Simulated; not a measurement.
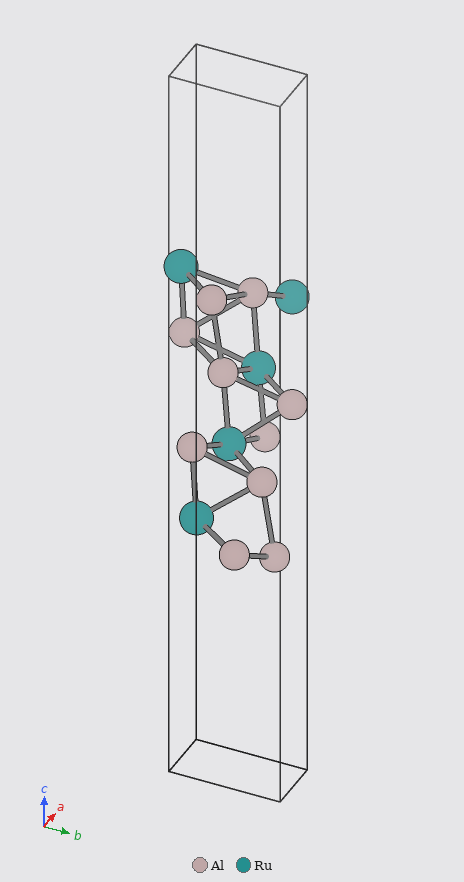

The image is a ball-and-stick drawing of a crystal, viewed from a general direction. The parallelepiped is the simulation cell. Some atoms of the next cells are drawn as well. Cell: a = 3.121 Å, b = 4.755 Å, c = 25.710 Å, α = 90.00°, β = 90.00°, γ = 109.16°.

Describe the crystal.

- Chemical formula Al$_{2}$Ru.
- Cell content 8 Al, 4 Ru; Z = 4.
- The numbers of neighbours within bonding distance are Al 5 to 10 (mean 8.8) and Ru 5 to 10 (mean 8.5). Some metal-metal contacts may not be counted.

The model was built from a structure based on an entry of the Materials Project, from which, or from its relaxed cell, a slab was cut. The atoms were relaxed in a fixed cell with DFT PBEsol, scalar-relativistic, plane waves, PAW.

Run time: the PBEsol relaxation behind this (12 atoms in its input) took 12 min of wall time on one thread of virtual AMD Turin (Zen 5), with a peak memory of 1 GiB. The host was shared with other jobs. The program was a development build.
